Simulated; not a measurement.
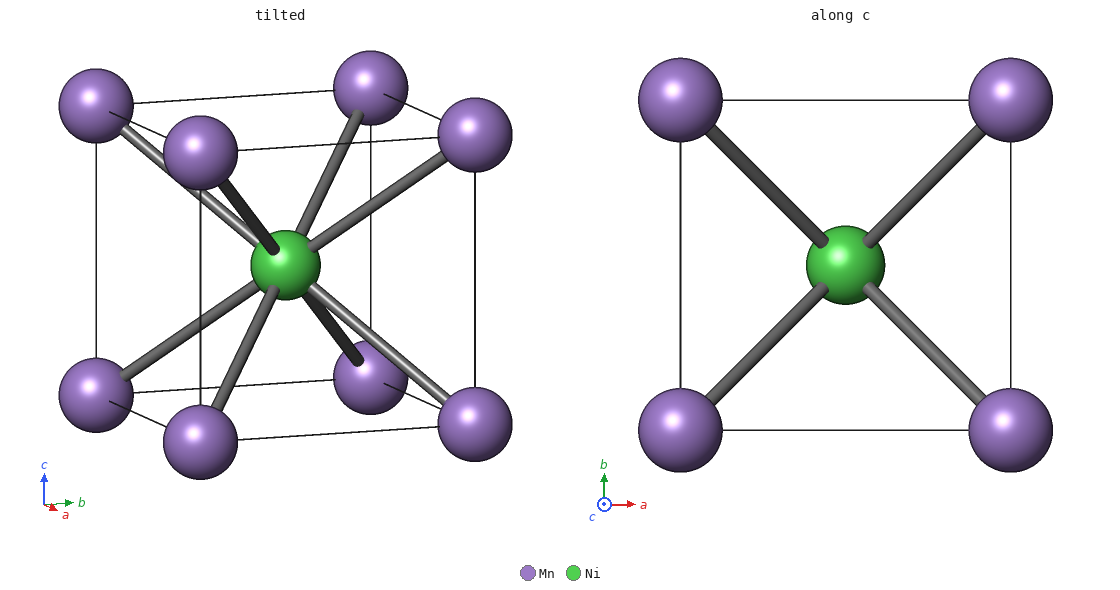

An orthographic ball-and-stick view of the structure, slightly off an axis and along the c axis. Lines trace the edges of the conventional unit cell. Cell: a = 2.980 Å, b = 2.980 Å, c = 2.980 Å, α = 90.00°, β = 90.00°, γ = 90.00°.

- The solid is MnNi.
- The structure has Pm-3m (No. 221) symmetry and a primitive cubic lattice.
- The arrangement is known as caesium chloride (CsCl, B2) type.
- The cell comprises 1 formula unit: 1 Mn, 1 Ni.
- The coordination shell of Mn holds eight Ni in a cubic arrangement at about 2.6 Å. Each Ni has eight Mn in a cubic arrangement at about 2.6 Å. Some metal-metal contacts may not be counted.
- The bonds build a three-dimensional framework.

Its origin is a structure as deposited in the Crystallography Open Database. Earlier steps of the study may have refined or changed the cell and positions. The program was used for an electronic-structure calculation on it.

At this level of theory the cell isn't at rest (stretched, at -7 GPa), so its distances can differ from those at equilibrium, the more so the softer the solid.

Time and hardware: the run behind this (2 atoms in its input) took 8.8 s (wall time) on one thread (processor not recorded). The program was a development build.
